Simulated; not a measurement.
**A point defect in SiO2: densities and their changes**

Supercell: a = 9.50 Å, b = 9.50 Å, c = 10.06 Å, α = 118.17°, β = 118.17°, γ = 90.00°.

Level of theory: DFT PBE, scalar-relativistic, plane waves, PAW.

Core electrons are frozen (PAW), so the maps are meaningful between the atoms, not at the nuclei.

### 1. The defect

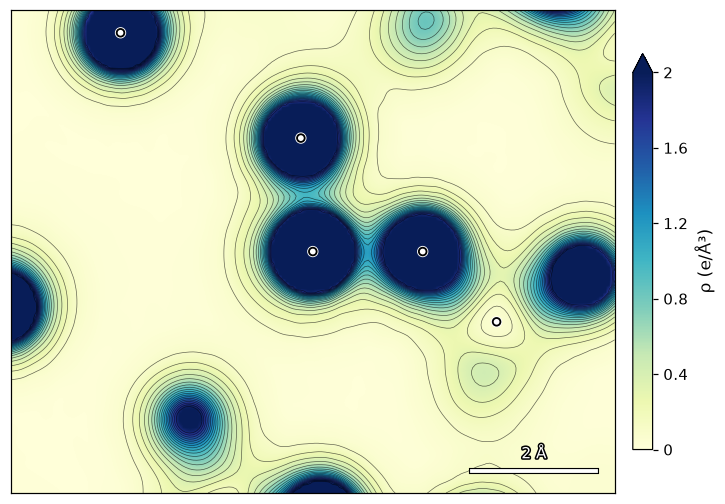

A point defect in SiO2, in a 48-site supercell (relaxed): valence pseudo-density, on a plane through the defect site (centre) and two of its neighbours; periodic copies of the defect may show near the edges. Circles mark nuclei.

Host space group I-42d; k mesh 2×2×2, Gaussian smearing of 0.05 eV; spin-polarised. The whole host distorts in the relaxation (its database cell isn't a minimum at this level), so more than the defect changes. Periodic copies of the defect are only 9.5 Å apart, so its states may overlap. The defect started at one place with small seeded moments; other sites and spin states weren't tried.

Which defect is it: a silicon vacancy, interstitial Li or As on a silicon site?

Answer. As on a silicon site: the site holds an atom whose density differs from that of its host twins. Counted by group (filled d shells left out), the cell holds 1 valence electron more than the perfect one.

### 2. Spin

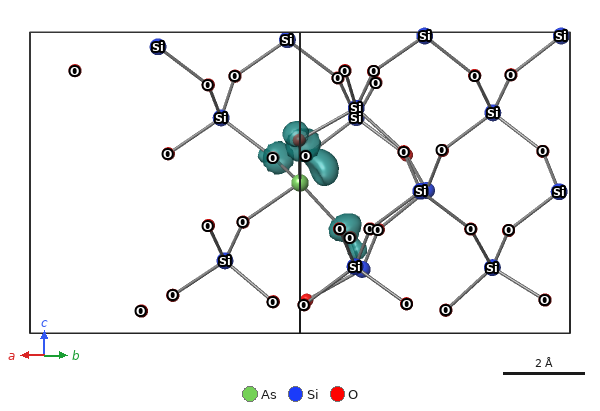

*As on a silicon site in SiO2 (48-site supercell, relaxed). Spin density (up less down): teal surfaces at +0.15 and pink ones at −0.15 e/Å³, in the supercell (defect at the centre) seen along [110].*

How large is the moment, and where does it sit?

Answer. The supercell carries 1.0 μB.
- The unpaired spin is localised: over 95 % of it stands above the even share that like atoms far from the site hold, and about 90 % lies on the five atoms within 1.9 Å of the site, out of 48. The largest shares are on the As atom at the site (25 %) and three O atoms 1.9 Å from the site (65 % together).
- Shares are sums over atomic cells sized by the Bader volumes, so neighbours' cells catch the tails of the central atom's orbitals, and their own moments can be near zero or opposite.

### 3. States near the Fermi level

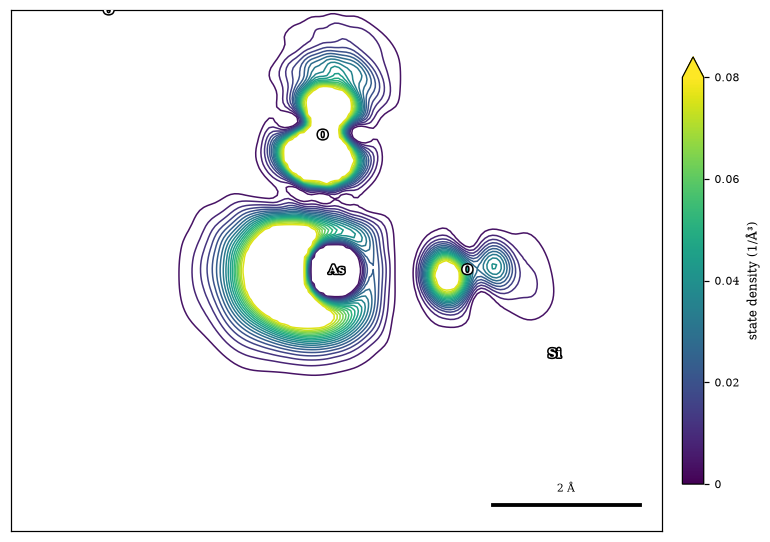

As on a silicon site in SiO2 (48-site supercell, relaxed). Density of the Kohn–Sham states between −0.47 and −0.34 eV from the Fermi level (set midway between the highest filled and lowest empty level), scaled to one electron: a map on a plane through the defect site (centre) and two of its neighbours; periodic copies of the defect may show near the edges.

Describe this state.

Answer. The state is localised: over 95 % of it stands above the even share that like atoms far from the site hold, and about 90 % lies on the five atoms within 1.9 Å of the site, out of 48. The largest shares are on the As atom at the site (25 %) and three O atoms 1.9 Å from the site (60 % together).
- Shares are sums over atomic cells sized by the Bader volumes.
- Projected on a minimal set of atomic orbitals, a measure other than the cells, its character is O 2p (55 %), As 4s (25 %) and As 4p (10 %).
- The window holds 1 spin-orbital, filled, all of one spin.
- The perfect supercell's gap on this k mesh is 6.0 eV (semilocal functionals narrow gaps, and a coarse mesh can miss the band edges).

### 4. Another window

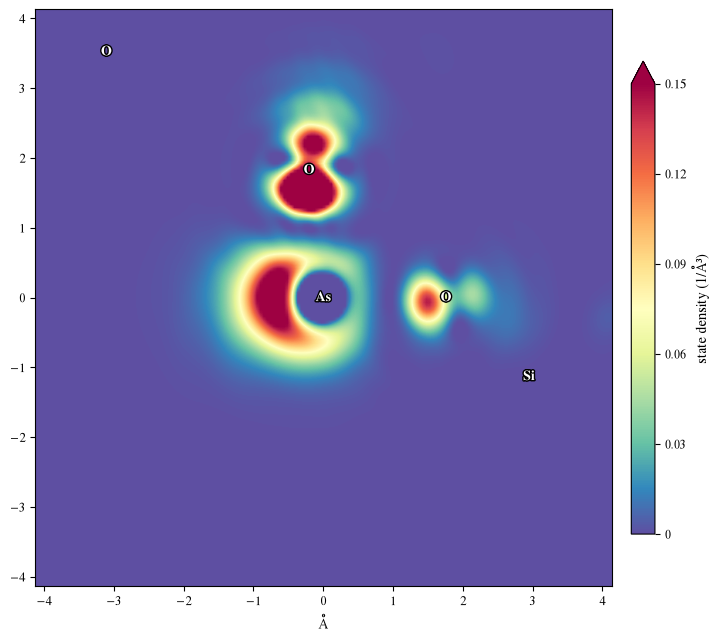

As on a silicon site in SiO2 (48-site supercell, relaxed). Density of the Kohn–Sham states between +0.34 and +0.48 eV from the Fermi level (set midway between the highest filled and lowest empty level), scaled to one electron: a map on a plane through the defect site (centre) and two of its neighbours; periodic copies of the defect may show near the edges.

Is this a localised defect state, and where does it sit?

Answer. The state is localised: over 95 % of it stands above the even share that like atoms far from the site hold, and about 90 % lies on the five atoms within 1.9 Å of the site, out of 48. The largest shares are on the As atom at the site (25 %) and three O atoms 1.9 Å from the site (60 % together). Shares are sums over atomic cells sized by the Bader volumes. Projected on a minimal set of atomic orbitals, a measure other than the cells, its character is O 2p (50 %) and As 4s (30 %). The window holds 1 spin-orbital, empty, all of one spin. The perfect supercell's gap on this k mesh is 6.0 eV (semilocal functionals narrow gaps, and a coarse mesh can miss the band edges).

### 5. Changing the charge

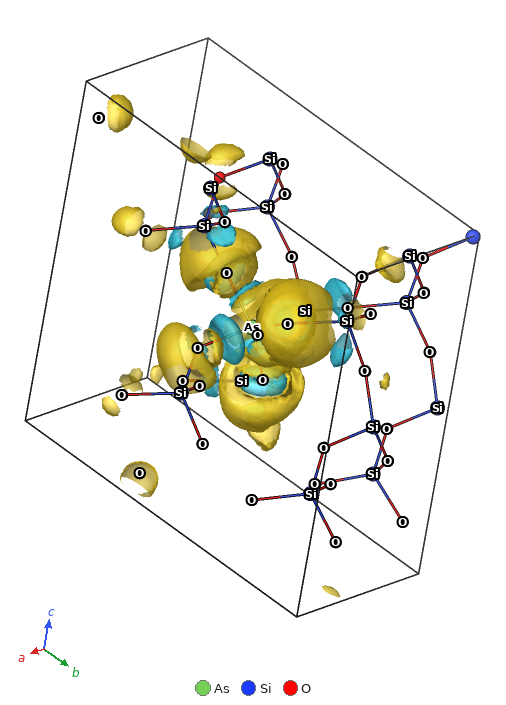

As on a silicon site in SiO2 (48-site supercell, charge +1 at the neutral defect's positions). Change of density from the neutral defect, for each electron removed, positive where density is lost: yellow surfaces at +0.008 and cyan ones at −0.008 1/Å³, in the supercell (defect at the centre) seen slightly off an axis (the regions close to the nuclei are left out). Cores are masked to 0.8 Å (As), 0.8 Å (Si) and 0.6 Å (O).

Host space group I-42d; k mesh 2×2×2, Gaussian smearing of 0.05 eV; spin-polarised; the charge is compensated by a uniform background, with no correction for the cell's size. The whole host distorts in the relaxation (its database cell isn't a minimum at this level), so more than the defect changes. The As atom has relaxed 0.3 Å away from where it was put; distances are from its end position. Periodic copies of the defect are only 9.5 Å apart, so its states may overlap. The defect started at one place with small seeded moments; other sites and spin states weren't tried.

Where does the charge come from or go?

Answer. The map is the change of the whole density, so it holds the host's screening as well as the carrier: about 70 % of it stands above the even share that like atoms far from the site hold, and about 60 % lies on the five atoms within 1.9 Å of the site, out of 48. The largest shares are on three O atoms 1.9 Å from the site (40 % together), the As atom at the site (15 %) and one O atom 1.8 Å from the site (under 10 %). Shares are sums over atomic cells sized by the Bader volumes. The moment goes from 1.0 to 0.0 μB. The moment changes by about one μB, so the electron removed is of one spin; this alone doesn't say whether it belongs to the defect or to a host band.

Run times: 5 timed runs behind this (inputs of 48 atoms) took 7.1 s to 5.7 min of wall time each (median 3.4 min), on 4 threads of Arm Neoverse V1. Launch command: `dft run input.yaml --threads 4 --pin off --max-ram 10240MiB --backend cpu --events-out ev --progress --plain --runs-dir out`. The machines were shared with other jobs. The program was a development build.
